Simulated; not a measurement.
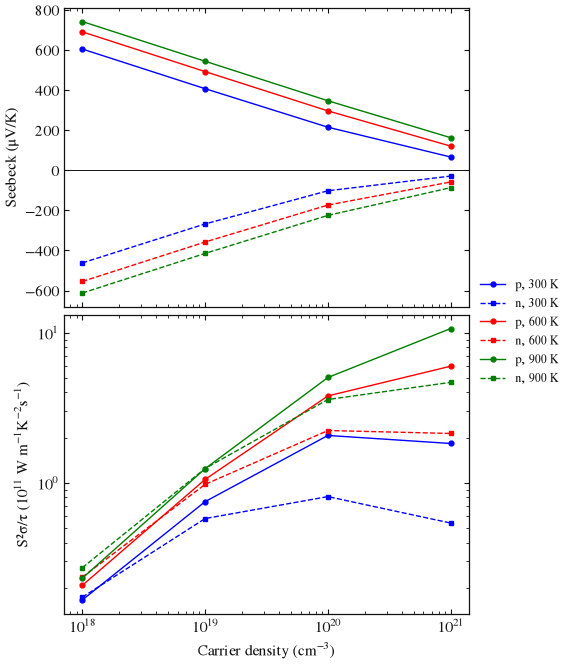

Seebeck coefficient and power factor over the relaxation time against doping (rigid bands, constant relaxation time).

Structure: AlP, space group F-43m, 2 atoms in the cell; a = 3.89 Å, b = 3.89 Å, c = 3.89 Å, α = 60.00°, β = 60.00°, γ = 60.00°.

DFT PBE, scalar-relativistic, plane waves, PAW, no spin polarisation, 8×8×8 k mesh, Gaussian smearing of 0.02 eV.

What are the Seebeck coefficients at 300 K and 10¹⁹ cm⁻³, and what do they say about the bands?

Answer. At 300 K and 10¹⁹ cm⁻³ the Seebeck coefficient is 406 μV/K for holes and −268 μV/K for electrons; the larger size for holes shows the larger density-of-states mass of the valence band.

Which case has the largest power factor over τ?

Answer. The largest power factor over τ is for p type at 10²¹ cm⁻³ and 900 K, about 11 × 10¹¹ W m⁻¹ K⁻² s⁻¹.

How does the Seebeck coefficient move with doping and temperature?

Answer. At 300 K it goes from 604 to 66 μV/K for holes and from −462 to −29 μV/K for electrons between 10¹⁸ cm⁻³ and 10²¹ cm⁻³, so its size falls as carriers are added. At 10¹⁹ cm⁻³ the hole value goes from 406 to 543 μV/K on heating to 900 K.

The bands are interpolated from a finite k mesh, so the values are approximate.

The run behind this (2 atoms in its input, 2 SCF iterations) took 50 s of wall time on one thread of AMD EPYC 9R45 (Zen 5), with a peak memory of 0.64 GiB. Launch command: `dft run input.yaml --threads 1 --pin off --max-ram 3072MiB --backend cpu --events-out ev --progress --plain --runs-dir out`. The host was shared, so the time is rough. The program was a development build.
